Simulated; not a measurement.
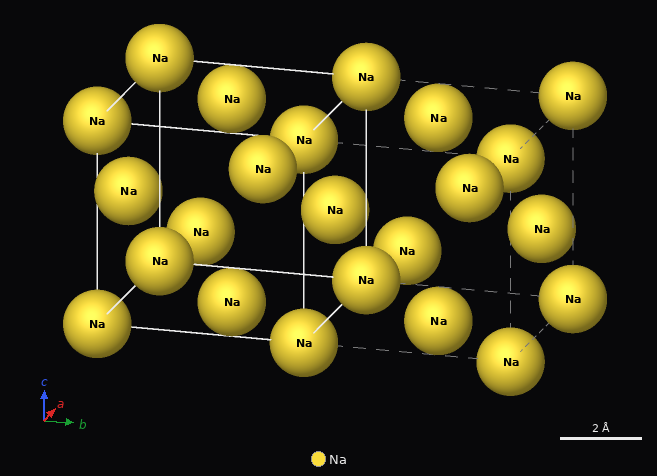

A spheres-only rendering, viewed from a general direction. One drawn cell (a repeat of the simulation cell) is drawn solid; the view covers 1×2×1 cells. Cell: a = 5.341 Å, b = 5.341 Å, c = 5.275 Å, α = 90.00°, β = 90.00°, γ = 90.00°.

State composition, symmetry and coordination.

- The element is sodium.
- Strictly the space group is I4/mmm (No. 139, within 0.01 Å). It is a distorted form of a face-centred cubic structure, space group Fm-3m (No. 225) within 0.25 Å: face-centred cubic (Cu type).
- The cell holds four atoms.
- Each Na atom is coordinated by twelve Na in a cuboctahedral arrangement at about 3.8 Å.

The model was built from a structure listed in the Materials Project. Earlier steps of the study may have refined or changed the cell and positions. It was the input of a calculation with the program.

Cost: the RPBE single point behind this needed 5.4 s of wall time on one thread (processor not recorded). Command: `dft run input.yaml --threads 1 --pin off --max-ram 1331MiB --backend cpu --events-out ev --progress --plain --runs-dir out`. The program was a development build.
